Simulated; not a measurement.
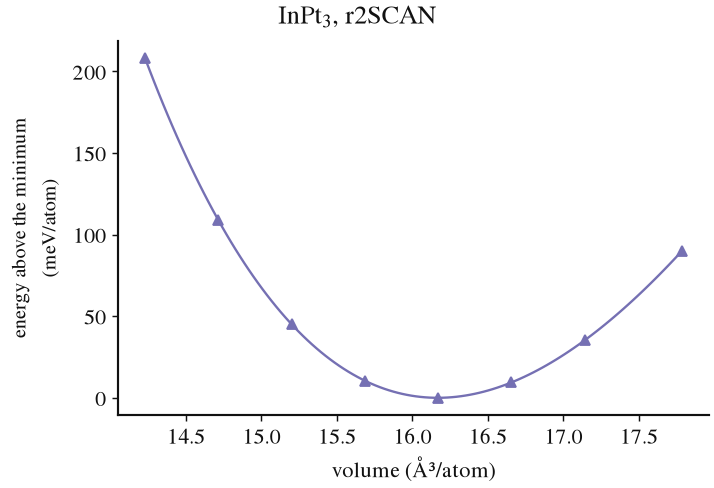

The plot gives the computed energy above the minimum against volume for InPt₃, space group Pm-3m (No. 221).

Starting cell:
```yaml
crystal:
  lattice:
    - [4.01424, 0.00000, 0.00000]
    - [0.00000, 4.01424, 0.00000]
    - [0.00000, 0.00000, 4.01424]
  atoms:
    - { symbol: In, position: [0.00000, 0.00000, 0.00000] }
    - { symbol: Pt, position: [0.50000, 0.50000, 0.00000] }
    - { symbol: Pt, position: [0.00000, 0.50000, 0.50000] }
    - { symbol: Pt, position: [0.50000, 0.00000, 0.50000] }
```

Calculation: third-order Birch-Murnaghan fit to density functional energies at scaled volumes of the given relaxed cell, shape and atoms relaxed at each volume (as far as symmetry leaves them free); energies count from the fitted minimum; plane waves with PAW datasets, Γ-centred k mesh. Level: r2SCAN, no spin polarisation.

- wave cutoff: 500 eV
- k mesh: 10×10×10
- occupations: Gaussian
- smearing width: 0.1 eV

From this curve and the settings, what does the calculation give for the pressure at the same points?

The pressure falls from 39.33 GPa at volume 14.231 Å³/atom to −16.07 GPa at 17.789 Å³/atom, and changes sign near 16.17 Å³/atom.

```csv
volume (Å³/atom),pressure (GPa)
14.231,39.33
14.716,26.56
15.201,15.98
15.686,7.22
16.172,-0.01
16.657,-5.96
17.142,-10.87
17.789,-16.07
```

Wall-clock times with 4 atoms in the input, where recorded: r2SCAN single point (7 runs), 16 to 21 s each on one thread of Arm Neoverse V1; r2SCAN cell relaxation, 73 s on one thread of Intel Xeon Platinum 8375C (Ice Lake). This isn't a like-for-like benchmark. The hosts were shared, so the times are rough. The program was a development build.
